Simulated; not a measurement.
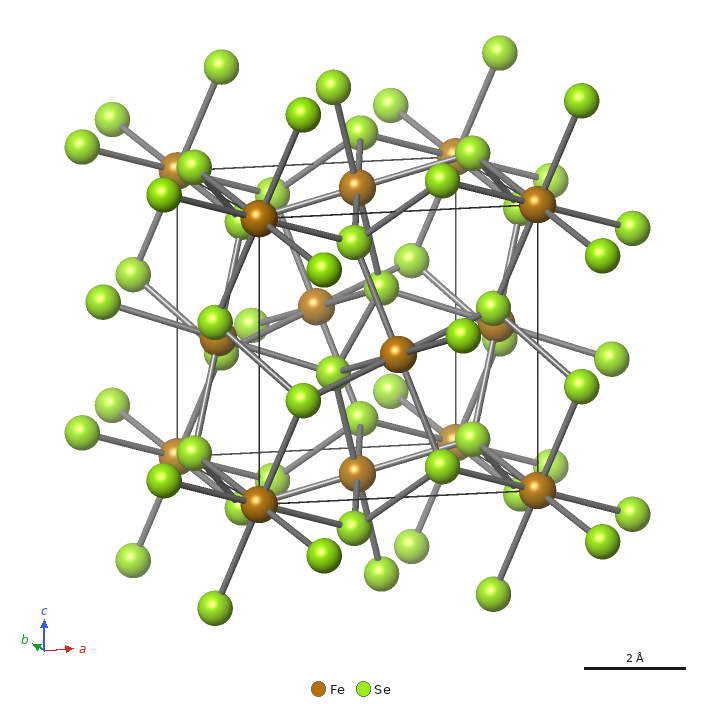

The figure gives a ball-and-stick picture of the atoms, viewed slightly off an axis. The parallelepiped is the conventional unit cell. Every bond is drawn to its end, so some atoms lie outside the box.

FeSe$_{2}$, pyrite, space group Pa-3 (No. 205), a = 5.770 Å, b = 5.770 Å, c = 5.770 Å, α = 90.00°, β = 90.00°, γ = 90.00°. Its origin is a structure listed in the Materials Project. Earlier steps of the study may have refined or changed the cell and positions. It was run through an electronic-structure code as a DFT input.

This one geometry was computed with an electronic-structure code (DFT, plane waves, PAW) at five levels of theory: HSE06, PBE with spin-orbit coupling, r2SCAN, PBE0 and PBE. It was relaxed beforehand with r2SCAN.

How does the band gap change with the level of theory?

PBE with spin-orbit coupling: a gap of 0.20 eV, indirect; PBE: a gap of 0.20 eV, indirect; r2SCAN: a gap of 0.46 eV, indirect, though the smallest direct gap is only 5 meV larger; HSE06: a gap of 1.59 eV, direct; PBE0: a gap of 2.30 eV, direct.

Collect the results in a table.

| level | cutoff (eV) | k-mesh of the run's cell | gap (eV) | pressure (GPa) |
| --- | --- | --- | --- | --- |
| HSE06 | 420 | 4×4×4 | 1.59 | 0.1 |
| PBE with spin-orbit coupling | 420 | 4×4×4 | 0.20 | 1.0 |
| r2SCAN | 500 | 4×4×4 | 0.46 | 0.0 |
| PBE0 | 420 | 4×4×4 | 2.30 | 0.2 |
| PBE | 420 | 4×4×4 | 0.20 | 0.9 |

Gaps are taken on the k-mesh, the band path or extra points of each run.

Time and hardware: 5 timed runs behind this (inputs of 12 atoms) took 31 s to 4.1 min of wall time each (median 36 s), on one NVIDIA H100 GPU, with 2 threads of AMD EPYC 7R13 (Zen 3). For example: r2SCAN single point, 31 s; PBE band structure, 31 s; HSE06 single point, 4 min; PBE0 single point, 4.1 min. Each time covers all that its run computed. The hosts were shared with other jobs. The program was a development build.
